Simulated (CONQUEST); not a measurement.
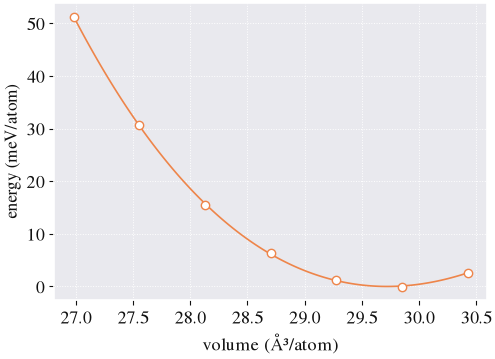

Plotted: energy against volume for SnSb, space group R-3m (No. 166).

Structure:
```yaml
crystal:
  lattice:
    - [4.30683, 0.00000, 0.00000]
    - [0.00000, 7.45965, 0.00000]
    - [0.00000, 0.00000, 10.72124]
  atoms:
    - { symbol: Sb, position: [0.00000, 0.00000, 0.50000] }
    - { symbol: Sb, position: [0.00000, 0.33333, 0.16667] }
    - { symbol: Sb, position: [0.00000, 0.66667, 0.83333] }
    - { symbol: Sb, position: [0.50000, 0.16667, 0.83333] }
    - { symbol: Sb, position: [0.50000, 0.50000, 0.50000] }
    - { symbol: Sb, position: [0.50000, 0.83333, 0.16667] }
    - { symbol: Sn, position: [0.00000, 0.00000, 0.00000] }
    - { symbol: Sn, position: [0.00000, 0.33333, 0.66667] }
    - { symbol: Sn, position: [0.00000, 0.66667, 0.33333] }
    - { symbol: Sn, position: [0.50000, 0.16667, 0.33333] }
    - { symbol: Sn, position: [0.50000, 0.50000, 0.00000] }
    - { symbol: Sn, position: [0.50000, 0.83333, 0.66667] }
```

Computed with CONQUEST 1.3: DFT in numerical atomic orbitals with pseudopotentials, no spin polarisation; energies at scaled volumes of the given cell, shape and fractions fixed, counted from the fit's minimum, third-order Birch-Murnaghan fit. Level: PBE.

- k mesh: 5×3×2
- occupations: Fermi–Dirac
- smearing width: 0.05 eV
- potentials: PseudoDojo NC PBE
- program settings: basis DZP, grid points 48,72,100

This calculation gives: equilibrium volume 29.72 Å³/atom and bulk modulus 52.2 GPa.

Now Sn is replaced by As on all its sites, which gives SbAs in the same structure. What happens?

The equilibrium volume falls from 29.72 to 25.27 Å³/atom (−15 %) and the bulk modulus rises from 52.2 to 64.9 GPa (+24 %).

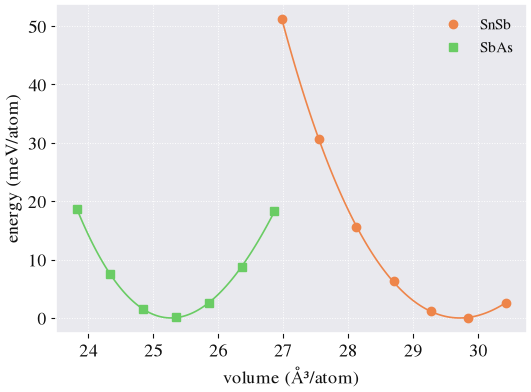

The two results together.

For both, limits of the calculation: shape and atomic fractions are frozen while scaling, which makes layered, chain and framework solids too stiff.

V0 and the bulk modulus come from third-order Birch–Murnaghan fits.

Of two timed runs behind this (PBE equation of state), the shorter took 9.5 min of wall time and the longer 12 min, on one thread of Intel Xeon 6975P-C (Granite Rapids) or Intel Xeon Platinum 8488C (Sapphire Rapids). The hosts were shared, so the times are rough.
